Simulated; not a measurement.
## Al₂Cu: a changed input and its effect

System: Al₂Cu (3 atoms in the cell).
Method of run A: Kohn-Sham DFT of a periodic cell, LDA, built-in PAW, no spin polarisation.

The structure derives from a Materials Project entry. Text and figures count atoms from 1; the logs count them from 0 in places.

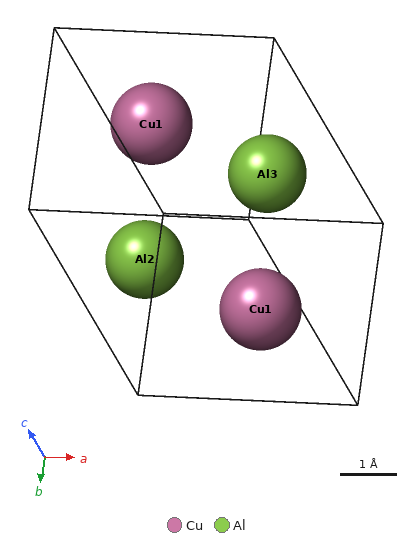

**Figure 1.** The structure (spheres-only view of the cell of the calculation, seen at an oblique angle; atoms are numbered from 1 in the order of the input). An atom can appear more than once, as a periodic image.

**The input, run A**
```yaml
crystal:
  lattice:
    - [-2.0167106632, 2.0167106632, 2.8319585644]
    - [2.0167106632, -2.0167106632, 2.8319585644]
    - [2.0167106632, 2.0167106632, -2.8319585644]
  atoms:
    - { symbol: Cu, position: [0.5, 0.5, 0.0] }
    - { symbol: Al, position: [0.25, 0.75, 0.5] }
    - { symbol: Al, position: [0.75, 0.25, 0.5] }
hamiltonian:
  xc: lda
  pseudopotentials: { kind: paw }
kpoints:
  mp_grid: { grid: [9, 9, 9] }
scf:
  occupations: { method: fermi_dirac, width: 0.05 }
output:
  forces: true
  stress: true
  eigenvalues: true
  write_density: true
  write_potential: true
  elf: true
  volumetric_format: npy
```

Command:
```bash
dft run input.yaml --threads 2 --pin off --max-ram 5632MiB --backend cpu --events-out ev --progress --plain --runs-dir out
```

Hardware: 2 threads of Arm Neoverse V1, 112 GiB of memory available, shared host.

**Output, shortened to warnings, some set-up lines, iterations and results (run A)**
```
Basis set: ecut = 420 eV, 893 PW (Γ)
Symmetry: 16 space group operations
k-points: 75 of 729
Initial density: superposition of atomic densities (neutral atoms: chi_scale 0, normalization atom), corrected by the library's trained network
[...]
SCF iter   1: F=—  HF=-7582.114092 eV  |F-HF|=—  |Δ(HF+E_count)|=         —  Δρ=8.42e-3  dr2=1.36e-2  ethr=1.77e-3  ⟨swp⟩=5.3  Hψ=6513  notcnv=0
SCF iter   2: F=—  HF=-7582.110397 eV  |F-HF|=—  |Δ(HF+E_count)|=   3.69e-3  Δρ=2.55e-3  dr2=3.47e-3  ethr=5.45e-5  ⟨swp⟩=2.1  Hψ=2760  notcnv=0  defer=7
SCF iter   3: F=—  HF=-7582.109934 eV  |F-HF|=—  |Δ(HF+E_count)|=   4.64e-4  Δρ=1.67e-3  dr2=1.13e-3  ethr=1.39e-5  ⟨swp⟩=1.1  Hψ=1287  notcnv=0  defer=7
SCF iter   4: F=—  HF=-7582.109656 eV  |F-HF|=—  |Δ(HF+E_count)|=   2.78e-4  Δρ=1.83e-4  dr2=2.22e-5  ethr=4.51e-6  ⟨swp⟩=1.9  Hψ=1802  notcnv=0  defer=7
SCF iter   5: F=—  HF=-7582.109641 eV  |F-HF|=—  |Δ(HF+E_count)|=   1.52e-5  Δρ=5.46e-5  dr2=1.64e-6  ethr=8.88e-8  ⟨swp⟩=2.4  Hψ=1891  notcnv=0  defer=7
SCF iter   6: F=—  HF=-7582.109641 eV  |F-HF|=—  |Δ(HF+E_count)|=   4.23e-7  Δρ=8.03e-6  dr2=5.14e-8  ethr=4.00e-10  ⟨swp⟩=7.2  Hψ=7689  notcnv=0
SCF iter   7: F=-7582.109641 eV  HF=-7582.109641 eV  |F-HF|=1.74e-9  |Δ(HF+E_count)|=   2.08e-9  Δρ=7.63e-6  dr2=3.14e-8  ethr=2.06e-10  ⟨swp⟩=7.0  Hψ=6414  notcnv=0
SCF 1 converged in 7 iterations: F = -7582.109641 eV  dr2 = 3.14e-8
SCF converged after 7 iterations
Free energy (F): -7582.109641 eV
Harris-Foulkes:  -7582.109641 eV  (|F-HF|=1.74e-9)
Internal energy: -7582.096686 eV  (E = F + TS)
E sigma→0 (E₀):  -7582.103163 eV
Entropy (-TS):   -0.012955 eV (-4.318 meV/atom)
Fermi energy:    9.424100 eV
--- Per-component energies (eV) ---
  E_band       = -488.930185
  E_kinetic    = 348.219889
  E_local      = -5861.621784  (includes V_loc(G=0)·N_el)
  E_nonlocal   = 407.516532
  E_hartree    = 2620.600157
  E_xc         = -169.876271
  E_vxc        = -176.920315  (∫ρ·V_xc dr)
  E_paw        = -2472.860086  (= ΣΔE_a)
  E_vpaw       = -447.313160  (= ΣTr[D̂ρ^β])
  E_aug_tail   = 0.000187  (compensation charges beyond the density's cutoff)
  E_ewald      = -2454.636402
  E_core_change = 0.561093  (= ΣΔE_core)
  E_smearing   = -0.012955  (= −TS)
  E_closure    = -0.000000  (closes the sum)
  Σ components = -7582.109641   (vs F -7582.109641, Δ=0.00e0)
--- Forces (eV/Å), atoms counted from 1 ---
  atom   1  Cu    -0.00000000     0.00000000     0.00000000
  atom   2  Al     0.00000000    -0.00000000     0.00000000
  atom   3  Al    -0.00000000     0.00000000     0.00000000
  max |Σ_I F_I| component: 3.47e-18 eV/Å
--- Stress (GPa, compression-positive) ---
       -1.187920       0.000000       0.000000
        0.000000      -1.187920      -0.000000
        0.000000      -0.000000      -1.006537
  P = ⅓ Tr σ = -1.1275 GPa (-11.275 kbar)
```

The input of run B differs as follows (lines with − go, lines with + come):
```diff
-  xc: lda
+  xc: r2scan
-  write_density: true
-  write_potential: true
-  elf: true
-  volumetric_format: npy
```

How does run B compare with run A?

The total energies belong to different methods, so their difference says nothing on which is more stable or more accurate. The pressure goes from −1.13 to 2.62 GPa. The functional changes from LDA to r2SCAN. The SCF takes 9 iterations against 7. The default cutoff goes from 420 to 500 eV with the change. The plane waves at Γ go from 893 to 1227. On the same kind of shared host run B took about 1.5 times as long.

**Output, shortened to warnings, some set-up lines, iterations and results (run B)**
```
Basis set: ecut = 500 eV, 1227 PW (Γ), exchange–correlation on 120×120×120 points (64 copies of the dense FFT grid, shifted against one another)
Symmetry: 16 space group operations
k-points: 75 of 729
Initial density: superposition of atomic densities (neutral atoms: chi_scale 0, normalization atom), corrected by the library's trained network
[...]
SCF iter   1: F=—  HF=-7712.670438 eV  |F-HF|=—  |Δ(HF+E_count)|=         —  Δρ=2.23e-2  dr2=1.67e-1  dr2_τ=1.22e-2  ethr=1.77e-3  ⟨swp⟩=5.7  Hψ=6656  notcnv=0
SCF iter   2: F=—  HF=-7712.701365 eV  |F-HF|=—  |Δ(HF+E_count)|=   3.09e-2  Δρ=1.79e-2  dr2=7.30e-2  dr2_τ=8.23e-4  ethr=6.69e-4  ⟨swp⟩=2.1  Hψ=2750  notcnv=0  defer=11
SCF iter   3: F=—  HF=-7712.678453 eV  |F-HF|=—  |Δ(HF+E_count)|=   2.29e-2  Δρ=4.34e-3  dr2=1.16e-2  dr2_τ=2.87e-5  ethr=2.92e-4  ⟨swp⟩=2.1  Hψ=2153  notcnv=0  defer=11
SCF iter   4: F=—  HF=-7712.675535 eV  |F-HF|=—  |Δ(HF+E_count)|=   2.92e-3  Δρ=1.43e-3  dr2=5.96e-4  dr2_τ=9.20e-6  ethr=4.63e-5  ⟨swp⟩=1.5  Hψ=1925  notcnv=0  defer=11
SCF iter   5: F=—  HF=-7712.675650 eV  |F-HF|=—  |Δ(HF+E_count)|=   1.15e-4  Δρ=5.69e-4  dr2=1.71e-4  dr2_τ=8.13e-7  ethr=2.38e-6  ⟨swp⟩=2.0  Hψ=1673  notcnv=0  defer=11
SCF iter   6: F=—  HF=-7712.675634 eV  |F-HF|=—  |Δ(HF+E_count)|=   1.64e-5  Δρ=2.37e-4  dr2=3.29e-5  dr2_τ=1.04e-7  ethr=6.84e-7  ⟨swp⟩=2.0  Hψ=1896  notcnv=0  defer=11
SCF iter   7: F=—  HF=-7712.675632 eV  |F-HF|=—  |Δ(HF+E_count)|=   1.26e-6  Δρ=7.70e-5  dr2=3.75e-6  dr2_τ=1.15e-8  ethr=1.32e-7  ⟨swp⟩=1.1  Hψ=1318  notcnv=0  defer=11
SCF iter   8: F=—  HF=-7712.675632 eV  |F-HF|=—  |Δ(HF+E_count)|=   5.60e-8  Δρ=1.68e-5  dr2=1.90e-7  dr2_τ=6.62e-10  ethr=1.50e-8  ⟨swp⟩=2.1  Hψ=1767  notcnv=0  defer=11
SCF iter   9: F=-7712.675632 eV  HF=-7712.675632 eV  |F-HF|=1.94e-9  |Δ(HF+E_count)|=   2.82e-8  Δρ=2.75e-6  dr2=4.34e-9  dr2_τ=3.71e-11  ethr=4.00e-10  ⟨swp⟩=4.6  Hψ=4316  …
SCF 1 converged in 9 iterations: F = -7712.675632 eV  dr2 = 4.34e-9
SCF converged after 9 iterations
Free energy (F): -7712.675632 eV
Harris-Foulkes:  -7712.675632 eV  (|F-HF|=1.94e-9)
Internal energy: -7712.663048 eV  (E = F + TS)
E sigma→0 (E₀):  -7712.669340 eV
Entropy (-TS):   -0.012585 eV (-4.195 meV/atom)
Fermi energy:    9.576215 eV
--- Per-component energies (eV) ---
  E_band       = -512.626717
  E_kinetic    = 347.530547
  E_local      = -5864.742544  (includes V_loc(G=0)·N_el)
  E_nonlocal   = 404.286150
  E_hartree    = 2630.469525
  E_xc         = -159.393418
  E_vxc        = -190.845706  (∫ρ·V_xc dr)
  E_paw        = -2615.755724  (= ΣΔE_a)
  E_vpaw       = -481.987714  (= ΣTr[D̂ρ^β])
  E_aug_tail   = 0.000143  (compensation charges beyond the density's cutoff)
  E_vtau       = 12.199179  (kinetic-family band-sum trace: ∫τ·v_τ [+ j·A + Jᵃ·Aᵃ] dr)
  E_ewald      = -2454.636402
  E_core_change = -0.421324  (= ΣΔE_core)
  E_smearing   = -0.012585  (= −TS)
  E_closure    = -0.000000  (closes the sum)
  Σ components = -7712.675632   (vs F -7712.675632, Δ=0.00e0)
--- Forces (eV/Å), atoms counted from 1 ---
  atom   1  Cu    -0.00000000     0.00000000     0.00000000
  atom   2  Al    -0.00000000    -0.00000000     0.00000000
  atom   3  Al    -0.00000000    -0.00000000     0.00000000
  max |Σ_I F_I| component: 1.04e-17 eV/Å
--- Stress (GPa, compression-positive) ---
        2.560511       0.000000       0.000000
        0.000000       2.560511       0.000000
        0.000000      -0.000000       2.745757
  P = ⅓ Tr σ = 2.6223 GPa (26.223 kbar)
```

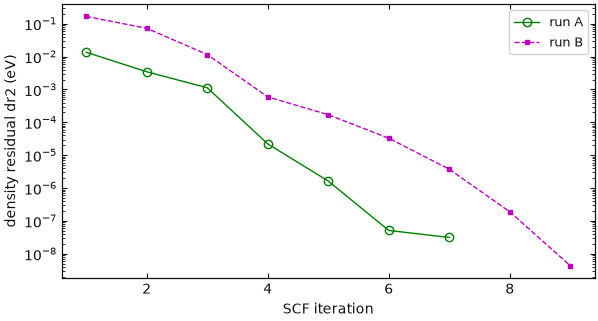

**Figure 2.** Convergence of the two runs: density residual dr2 against the SCF iteration. Run A takes 7 iterations in all, and run B takes 9.

**The two runs side by side**

```csv
quantity,run A,run B
outcome,converged,converged
free energy per atom (eV),−2527.3699,−2570.8919
"energy per atom, smearing taken to zero (eV)",−2527.3677,−2570.8898
gap on the mesh (eV),0.00,0.00
pressure (GPa),−1.13,2.62
largest force (eV/Å),0.000,0.000
SCF iterations,7,9
irreducible k-points,75,75
plane waves at Γ,893,1227
wall time (shared host),3.4 s,5.2 s
```
